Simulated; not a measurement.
System: interstitial (added H) in SnO₂.

The given structure:
```
CELL_PARAMETERS angstrom
4.82720 0.00000 0.00000
0.00000 4.82720 0.00000
0.00000 0.00000 3.23820
ATOMIC_POSITIONS crystal
Sn 0.50000 0.50000 0.50000
Sn 0.00000 0.00000 0.00000
O 0.19340 0.80660 0.50000
O 0.80660 0.19340 0.50000
O 0.30660 0.30660 0.00000
O 0.69340 0.69340 0.00000
```

Calculation: charge states of a point defect in a periodic supercell, each relaxed, energies over the elements' standard states with the Fermi level at the host's valence band top, point-charge and potential alignment terms added, no band filling term, levels over that top; plane waves with PAW datasets; energies extrapolated to zero smearing. Level: PBE, allowed.

```csv
setting,value
host atoms in supercell,24
wave cutoff,420 eV
k mesh,3×3×3
occupations,Gaussian
smearing width,0.01 eV
k shift,"(0, 0, 0) (mesh steps)"
start displacement,0.06 Å
defect kind,interstitial
added element,H
defect place,"(0, 0.5, 0.25) (fraction of the host cell vector)"
host gap,0.681 eV
static dielectric xx yy zz,"(14.02, 14.02, 10.89)"
```

What does the calculation give for the formation energy of each charge state against the Fermi level?

Of the charges run, +1 is the lowest at every Fermi level in the gap, so no transition level between them lies inside it. Of the charges run, the lowest is +1 at the valence band top, +1 at mid-gap and +1 at the conduction band bottom, 0.68 eV higher. With the Fermi level at mid-gap the formation energy is −1.2 eV against the elements' standard states.

```
charge  formation energy with the Fermi level at the valence band top (eV)
    +1                                                               -1.57
     0                                                                0.38
    -1                                                                3.66
```

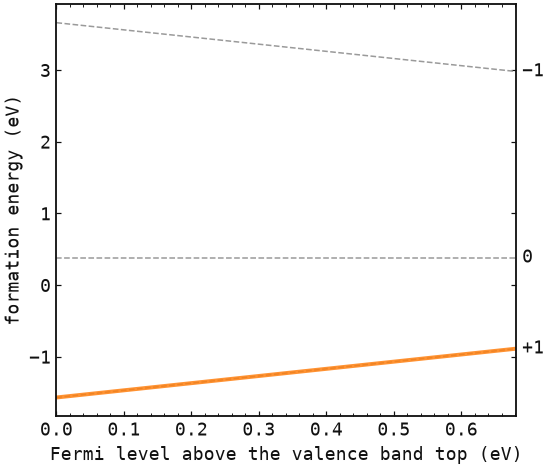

The thick line follows the lowest charge state; the axis spans the host's computed gap.

Caveats: charged cell in a neutralising background; coarse k mesh; narrow smearing for a metal; odd k mesh can miss points on the zone edge; random start near the defect, other minima possible; small supercell; starting moments lost.

Wall times: PBE single point (24 atoms), 4.1 s on 4 threads of Intel Xeon Platinum 8488C (Sapphire Rapids); PBE relaxation (3 runs, 25 atoms), 2.2 to 17 min each on 4 threads of AMD EPYC 7R43 (Zen 3). Launch command: `dft run input.yaml --threads 4 --pin off --max-ram 10240MiB --backend cpu --events-out ev --progress --plain --runs-dir out`. The times give a sense of scale, and aren't a controlled comparison. The machines were shared, so the times are rough. The program was a development build.
